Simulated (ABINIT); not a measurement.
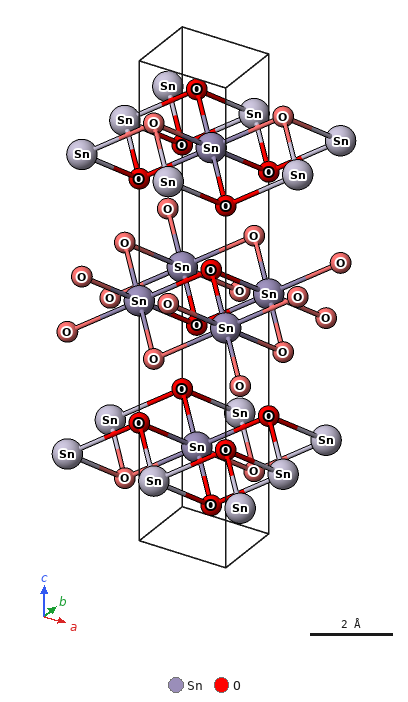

Figure 1. The input geometry (ball-and-stick view of the cell 3 times as large as that of the calculation, set on its symmetry axes, seen slightly off an axis; neighbours outside the cell are drawn fainter). An atom can appear more than once, as a periodic image. Near neighbours in the periodic cell (some may lie outside the picture): Sn has 6 O at 2.09 Å; O has 3 Sn at 2.09 Å.

## SnO2: rpa calculation (part 1 of 3)

- system: SnO2 (3 atoms in the cell)
- method: Kohn-Sham DFT of a periodic cell, LDA, PseudoDojo NC SR LDA v0.4.1 standard, RPA, no spin polarisation (ABINIT 10.8.3)

The structure derives from a Materials Project entry.

## What the program printed
```
.Version 10.8.3 of ABINIT
 DATASET    1 : space group R-3 m (#166); Bravais hR (rhombohedral)
================================================================================
 Values of the parameters that define the memory need for DATASET  1.
     intxc =       0    ionmov =       0      iscf =       7    lmnmax =       6
     lnmax =       6     mgfft =      50  mpssoang =       3    mqgrid =    3001
     natom =       3  nloc_mem =       1    nspden =       1   nspinor =       1
    nsppol =       1      nsym =      12    n1xccc =    2501    ntypat =       2
    occopt =       1   xclevel =       1
       mpw =        3201          nfft =      125000          nkpt =          13
================================================================================
================================================================================

 DATASET    2 : space group R-3 m (#166); Bravais hR (rhombohedral)
================================================================================
 Values of the parameters that define the memory need for DATASET  2.
     intxc =       0    ionmov =       0      iscf =      -2    lmnmax =       6
     lnmax =       6     mgfft =      50  mpssoang =       3    mqgrid =    3001
     natom =       3  nloc_mem =       1    nspden =       1   nspinor =       1
    nsppol =       1      nsym =      12    n1xccc =    2501    ntypat =       2
    occopt =       1   xclevel =       1
       mpw =        3201          nfft =      125000          nkpt =          13
================================================================================
================================================================================

 DATASET    3 : space group R-3 m (#166); Bravais hR (rhombohedral)
================================================================================
 Values of the parameters that define the memory need for DATASET  3.
     intxc =       0    ionmov =       0      iscf =       7    lmnmax =       6
     lnmax =       6     mgfft =      40  mpssoang =       3    mqgrid =    3001
     natom =       3  nloc_mem =       1    nspden =       1   nspinor =       1
    nsppol =       1      nsym =      12    n1xccc =    2501    ntypat =       2
    occopt =       1   xclevel =       1
       mpw =        1477          nfft =       64000          nkpt =          13
================================================================================
================================================================================

--------------------------------------------------------------------------------
------------- Echo of variables that govern the present computation ------------
--------------------------------------------------------------------------------
 -outvars: echo values of preprocessed input variables --------
            acell      8.4299765572E+00  8.4299765572E+00  8.4299765614E+00 Bohr
              amu      1.18710000E+02  1.59994000E+01
          chkprim           0
      chksymtnons           0
           diemac      6.00000000E+00
             ecut1     4.20000000E+01 Hartree
             ecut2     4.20000000E+01 Hartree
             ecut3     2.50000000E+01 Hartree
          ecuteps1     0.00000000E+00 Hartree
          ecuteps2     0.00000000E+00 Hartree
          ecuteps3     8.00000000E+00 Hartree
           ecutsm      5.00000000E-01 Hartree
          ecutwfn1     0.00000000E+00 Hartree
          ecutwfn2     0.00000000E+00 Hartree
          ecutwfn3     2.50000000E+01 Hartree
           getden1          0
           getden2          1
           getden3          0
           getwfk1          0
           getwfk2          0
           getwfk3          2
        gwcalctyp1          0
        gwcalctyp2          0
        gwcalctyp3          1
        gwrpacorr1          0
        gwrpacorr2          0
        gwrpacorr3          1
             iscf1          7
             iscf2         -2
             iscf3          7
              ixc           7
           jdtset        1    2    3
         kptrlatt        4    0    0      0    4    0      0    0    4
          kptrlen      2.43034648E+01
            natom           3
            nband1         13
            nband2        176
            nband3        160
           nbdbuf1          0
           nbdbuf2         16
           nbdbuf3          0
           ndtset           3
          nfreqim1         -1
          nfreqim2         -1
          nfreqim3          8
            ngfft1         50      50      50
            ngfft2         50      50      50
            ngfft3         40      40      40
             nkpt          13
           npweps1          0
           npweps2          0
           npweps3        267
            nstep1         80
            nstep2        120
            nstep3         80
             nsym          12
           ntypat           2
        optdriver1          0
        optdriver2          0
        optdriver3          3
           prtden1          1
           prtden2          0
           prtden3          1
        prtebands           0
           prteig           0
            prtwf1          0
            prtwf2          1
            prtwf3          1
            rprim      3.6037266210E-01  2.0806125430E-01  9.0930856090E-01
                      -3.6037266210E-01  2.0806125430E-01  9.0930856090E-01
                       0.0000000000E+00 -4.1612250830E-01  9.0930856040E-01
          spgroup         166
           tolsym      1.00000000E-06
           tolvrs1     1.00000000E-12
           tolvrs2     0.00000000E+00
           tolvrs3     0.00000000E+00
           tolwfr1     0.00000000E+00
           tolwfr2     1.00000000E-12
           tolwfr3     0.00000000E+00
            typat      1  2  2
           xangst      0.0000000000E+00  2.1140792016E-10  6.0845720550E+00
                       8.0503038508E-17  3.1904457005E-10  9.1824882296E+00
                      -3.1649205853E-18  1.0377110755E-10  2.9866558804E+00
            xcart      0.0000000000E+00  3.9950306995E-10  1.1498174777E+01
                       1.5212869508E-16  6.0290685935E-10  1.7352387908E+01
                      -5.9808331165E-18  1.9609897305E-10  5.6439616463E+00
             xred      5.0000000000E-01  5.0000000000E-01  5.0000000000E-01
                       7.5457141000E-01  7.5457141000E-01  7.5457141000E-01
                       2.4542859000E-01  2.4542859000E-01  2.4542859000E-01
            znucl       50.00000    8.00000

================================================================================

 chkinp: Checking input parameters for consistency, jdtset=   1.

 chkinp: Checking input parameters for consistency, jdtset=   2.

 chkinp: Checking input parameters for consistency, jdtset=   3.

================================================================================
== DATASET  1 ==================================================================

--- !DatasetInfo
iteration_state: {dtset: 1, }
dimensions: {natom: 3, nkpt: 13, mband: 13, nsppol: 1, nspinor: 1, nspden: 1, mpw: 3201, }
cutoff_energies: {ecut:  42.0, pawecutdg:  -1.0, }
electrons: {nelect:   2.60000000E+01, charge:   0.00000000E+00, occopt:   1.00000000E+00, tsmear:   1.00000000E-02, }
meta: {optdriver: 0, ionmov: 0, optcell: 0, iscf: 7, paral_kgb: 0, }
...

 Exchange-correlation functional for the present dataset will be:
  LDA: Perdew-Wang 92 LSD fit to Ceperley-Alder data - ixc=7
  J.P.Perdew and Y.Wang, PRB 45, 13244 (1992)

 Real(R)+Recip(G) space primitive vectors, cartesian coordinates (Bohr,Bohr^-1):
 R(1)=  3.0379331  1.7539515  7.6654499  G(1)=  0.1645856  0.0950235  0.0434852
 R(2)= -3.0379331  1.7539515  7.6654499  G(2)= -0.1645856  0.0950235  0.0434852
 R(3)=  0.0000000 -3.5079030  7.6654499  G(3)=  0.0000000 -0.1900471  0.0434852
 Unit cell volume ucvol=  2.4506691E+02 bohr^3
 Angles (23,13,12)=  4.22461686E+01  4.22461686E+01  4.22461685E+01 degrees

 getcut: wavevector=  0.0000  0.0000  0.0000  ngfft=  50  50  50
         ecut(hartree)=     42.000   => boxcut(ratio)=   2.03431

--- Pseudopotential description ------------------------------------------------
- pspini: atom type   1  psp file is ./Sn.upf
  50.00000  14.00000  180309                  znucl, zion, pspdat
12 -1012 2 -1 1608                            pspcod,pspxc,lmax,lloc,mmax
     nproj     2     2     2

- pspini: atom type   2  psp file is ./O.upf
   8.00000   6.00000  201201                  znucl, zion, pspdat
12 -1012 2 -1 926                             pspcod,pspxc,lmax,lloc,mmax
     nproj     2     2     1

   1.17083060E+03                                ecore*ucvol(ha*bohr**3)
--------------------------------------------------------------------------------

================================================================================

--- !BeginCycle
iteration_state: {dtset: 1, }
solver: {iscf: 7, nstep: 80, nline: 4, wfoptalg: 0, }
tolerances: {tolvrs: 1.00E-12, }
...

     iter   Etot(hartree)      deltaE(h)  residm     vres2
 ETOT  1  -110.87898838321    -1.109E+02 2.974E-01 7.846E+02
 ETOT  2  -111.53977702501    -6.608E-01 3.362E-02 3.653E+02
 ETOT  3  -111.59345217540    -5.368E-02 5.054E-03 6.237E+01
 ETOT  4  -111.59838656512    -4.934E-03 6.884E-04 2.424E+01
 ETOT  5  -111.60072925093    -2.343E-03 1.419E-04 1.038E+00
 ETOT  6  -111.60085351995    -1.243E-04 4.327E-05 2.717E-02
 ETOT  7  -111.60085748134    -3.961E-06 9.834E-06 5.300E-03
 ETOT  8  -111.60085849007    -1.009E-06 3.578E-06 7.771E-05
 ETOT  9  -111.60085862860    -1.385E-07 1.219E-06 1.076E-05
 ETOT 10  -111.60085867640    -4.780E-08 4.935E-07 3.714E-07
 ETOT 11  -111.60085869395    -1.755E-08 1.727E-07 9.680E-09
 ETOT 12  -111.60085870053    -6.580E-09 6.800E-08 9.709E-10
 ETOT 13  -111.60085870301    -2.480E-09 2.432E-08 3.301E-10
 ETOT 14  -111.60085870395    -9.341E-10 9.639E-09 5.916E-12
 ETOT 15  -111.60085870430    -3.520E-10 3.457E-09 5.117E-12
 ETOT 16  -111.60085870444    -1.356E-10 1.366E-09 2.519E-12
 ETOT 17  -111.60085870449    -5.105E-11 4.918E-10 1.130E-13

 At SCF step   17       vres2   =  1.13E-13 < tolvrs=  1.00E-12 =>converged.

 Cartesian components of stress tensor (hartree/bohr^3)
  sigma(1 1)= -1.74318548E-06  sigma(3 2)= -2.28785495E-12
  sigma(2 2)= -1.74333471E-06  sigma(3 1)=  0.00000000E+00
  sigma(3 3)=  3.18300563E-06  sigma(2 1)=  0.00000000E+00

--- !ResultsGS
iteration_state: {dtset: 1, }
comment   : Summary of ground state results
lattice_vectors:
- [  3.0379331,   1.7539515,   7.6654499, ]
- [ -3.0379331,   1.7539515,   7.6654499, ]
- [  0.0000000,  -3.5079030,   7.6654499, ]
lattice_lengths: [   8.42998,    8.42998,    8.42998, ]
lattice_angles: [ 42.246,  42.246,  42.246, ] # degrees, (23, 13, 12)
lattice_volume:   2.4506691E+02
convergence: {deltae: -5.105E-11, res2:  1.130E-13, residm:  4.918E-10, diffor: null, }
etotal    :  -1.11600859E+02
entropy   :   0.00000000E+00
fermie    :   1.50685286E-01
cartesian_stress_tensor: # hartree/bohr^3
- [ -1.74318548E-06,   0.00000000E+00,   0.00000000E+00, ]
- [  0.00000000E+00,  -1.74333471E-06,  -2.28785495E-12, ]
- [  0.00000000E+00,  -2.28785495E-12,   3.18300563E-06, ]
pressure_GPa:   2.9766E-03
xred      :
- [  5.0000E-01,   5.0000E-01,   5.0000E-01, Sn]
- [  7.5457E-01,   7.5457E-01,   7.5457E-01,  O]
- [  2.4543E-01,   2.4543E-01,   2.4543E-01,  O]
cartesian_forces: # hartree/bohr
- [ -1.80700362E-20,   1.80700362E-20,  -0.00000000E+00, ]
- [  3.90077352E-21,  -1.67198582E-14,   2.02418851E-04, ]
- [  1.41692627E-20,   1.67198401E-14,  -2.02418851E-04, ]
force_length_stats: {min:   2.55548903E-20, max:   2.02418851E-04, mean:   1.34945900E-04, }
...

 Integrated electronic density in atomic spheres:
 ------------------------------------------------
 Atom  Sphere_radius  Integrated_density
    1        2.00000         10.48376229
    2        2.00000          6.23154341
    3        2.00000          6.23154341
================================================================================

 ----iterations are completed or convergence reached----

 Mean square residual over all n,k,spin=   29.101E-13; max=  49.180E-11
 reduced coordinates (array xred) for    3 atoms
       0.500000000000      0.500000000000      0.500000000000
       0.754571410000      0.754571410000      0.754571410000
       0.245428590000      0.245428590000      0.245428590000
 rms dE/dt=  1.2669E-03; max dE/dt=  1.5516E-03; dE/dt below (all hartree)
    1       0.000000000000      0.000000000000      0.000000000000
    2      -0.001551631549     -0.001551631549     -0.001551631549
    3       0.001551631549      0.001551631549      0.001551631549

 cartesian coordinates (angstrom) at end:
    1      0.00000000000000     0.00000000021141     6.08457205498831
    2      0.00000000000000     0.00000000031904     9.18248822955825
    3     -0.00000000000000     0.00000000010377     2.98665588041837

 cartesian forces (hartree/bohr) at end:
    1     -0.00000000000000     0.00000000000000    -0.00000000000000
    2      0.00000000000000    -0.00000000000002     0.00020241885066
    3      0.00000000000000     0.00000000000002    -0.00020241885066
 frms,max,avg= 9.5421161E-05 2.0241885E-04   0.000E+00  0.000E+00  0.000E+00 h/b

 cartesian forces (eV/Angstrom) at end:
    1     -0.00000000000000     0.00000000000000    -0.00000000000000
    2      0.00000000000000    -0.00000000000086     0.01040879580442
    3      0.00000000000000     0.00000000000086    -0.01040879580442
 frms,max,avg= 4.9067534E-03 1.0408796E-02   0.000E+00  0.000E+00  0.000E+00 e/A
 length scales=  8.429976557218  8.429976557218  8.429976561376 bohr
              =  4.460951479500  4.460951479500  4.460951481700 angstroms
 Fermi (or HOMO) energy (hartree) =   0.15069   Average Vxc (hartree)=  -0.43870
 Eigenvalues (hartree) for nkpt=  13  k points:
 kpt#   1, nband= 13, wtk=  0.01563, kpt=  0.0000  0.0000  0.0000 (reduced coord)
  -0.59625   -0.58757   -0.58757   -0.57748   -0.57748   -0.52868   -0.43744   -0.00831
   0.08871    0.08871    0.09555    0.09555    0.15069
 prteigrs : prtvol=0 or 1, do not print more k-points.

--- !EnergyTerms
iteration_state     : {dtset: 1, }
comment             : Components of total free energy in Hartree
kinetic             :  6.96430620121653E+01
hartree             :  2.57591349176810E+01
xc                  : -3.00606007216425E+01
Ewald energy        : -7.54163481581731E+01
psp_core            :  4.77759558640422E+00
local_psp           : -7.82930498553005E+01
non_local_psp       : -2.80106524856215E+01
total_energy        : -1.11600858704487E+02
total_energy_eV     : -3.03681407159095E+03
band_energy         : -7.14322170367783E+00
...

 Cartesian components of stress tensor (hartree/bohr^3)
  sigma(1 1)= -1.74318548E-06  sigma(3 2)= -2.28785495E-12
  sigma(2 2)= -1.74333471E-06  sigma(3 1)=  0.00000000E+00
  sigma(3 3)=  3.18300563E-06  sigma(2 1)=  0.00000000E+00

-Cartesian components of stress tensor (GPa)         [Pressure=  2.9766E-03 GPa]
- sigma(1 1)= -5.12862876E-02  sigma(3 2)= -6.73110165E-08
- sigma(2 2)= -5.12906780E-02  sigma(3 1)=  0.00000000E+00
- sigma(3 3)=  9.36472587E-02  sigma(2 1)=  0.00000000E+00

================================================================================
== DATASET  2 ==================================================================

--- !DatasetInfo
iteration_state: {dtset: 2, }
dimensions: {natom: 3, nkpt: 13, mband: 176, nsppol: 1, nspinor: 1, nspden: 1, mpw: 3201, }
cutoff_energies: {ecut:  42.0, pawecutdg:  -1.0, }
electrons: {nelect:   2.60000000E+01, charge:   0.00000000E+00, occopt:   1.00000000E+00, tsmear:   1.00000000E-02, }
meta: {optdriver: 0, ionmov: 0, optcell: 0, iscf: -2, paral_kgb: 0, }
...

 mkfilename : getden/=0, take file _DEN from output of DATASET   1.

 Exchange-correlation functional for the present dataset will be:
  LDA: Perdew-Wang 92 LSD fit to Ceperley-Alder data - ixc=7
  J.P.Perdew and Y.Wang, PRB 45, 13244 (1992)

 Real(R)+Recip(G) space primitive vectors, cartesian coordinates (Bohr,Bohr^-1):
 R(1)=  3.0379331  1.7539515  7.6654499  G(1)=  0.1645856  0.0950235  0.0434852
 R(2)= -3.0379331  1.7539515  7.6654499  G(2)= -0.1645856  0.0950235  0.0434852
 R(3)=  0.0000000 -3.5079030  7.6654499  G(3)=  0.0000000 -0.1900471  0.0434852
 Unit cell volume ucvol=  2.4506691E+02 bohr^3
 Angles (23,13,12)=  4.22461686E+01  4.22461686E+01  4.22461685E+01 degrees

 getcut: wavevector=  0.0000  0.0000  0.0000  ngfft=  50  50  50
         ecut(hartree)=     42.000   => boxcut(ratio)=   2.03431
--------------------------------------------------------------------------------
```

Timing: a run of the ABINIT calculation behind this (3 atoms in its input) took 3.6 min on 4 MPI ranks of Intel Xeon 6975P-C (Granite Rapids). Command: `mpirun --bind-to none -np 4 abinit run.abi > log 2>&1`. The host was shared with other jobs.
